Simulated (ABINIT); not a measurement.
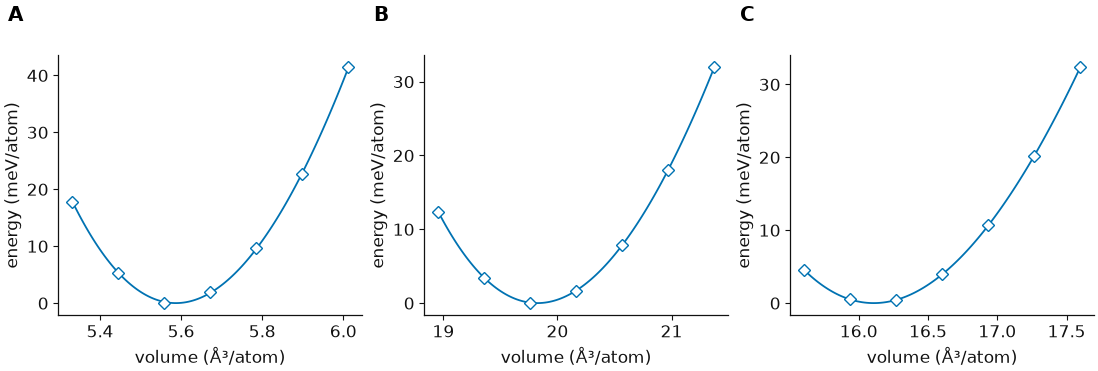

Each panel shows the energy against volume for one of these solids: Al, Fm-3m (No. 225); C, Fd-3m (No. 227); Si, Fd-3m (No. 227).

Computed with ABINIT 10.8.3: plane-wave DFT, no spin polarisation; energies at scaled volumes of the given cell, shape and fractions fixed, counted from the fit's minimum, third-order Birch-Murnaghan fit. Level: SOGGA.

Q: Match the panels to the solids.

A: A is C (energy from 0.02 meV/atom to 41.43 meV/atom, V0 5.587 Å³/atom, B0 457 GPa); B is Si (energy from 0.06 meV/atom to 31.95 meV/atom, V0 19.82 Å³/atom, B0 96.2 GPa); C is Al (energy from 0.44 meV/atom to 32.35 meV/atom, V0 16.11 Å³/atom, B0 87.9 GPa).

For Al, limits of the calculation: pressures at fixed basis lie under the slope of the energies.

For C, limits of the calculation: pressures at fixed basis lie under the slope of the energies.

For Si, limits of the calculation: pressures at fixed basis lie under the slope of the energies.

Timing: 3 timed runs behind this (SOGGA equation of state) took 23 to 55 s of wall time each, on one thread of Arm Neoverse V1 or Intel Xeon 6975P-C (Granite Rapids). Launch command: `abinit run.abi > log 2>&1`. The hosts were shared with other jobs.
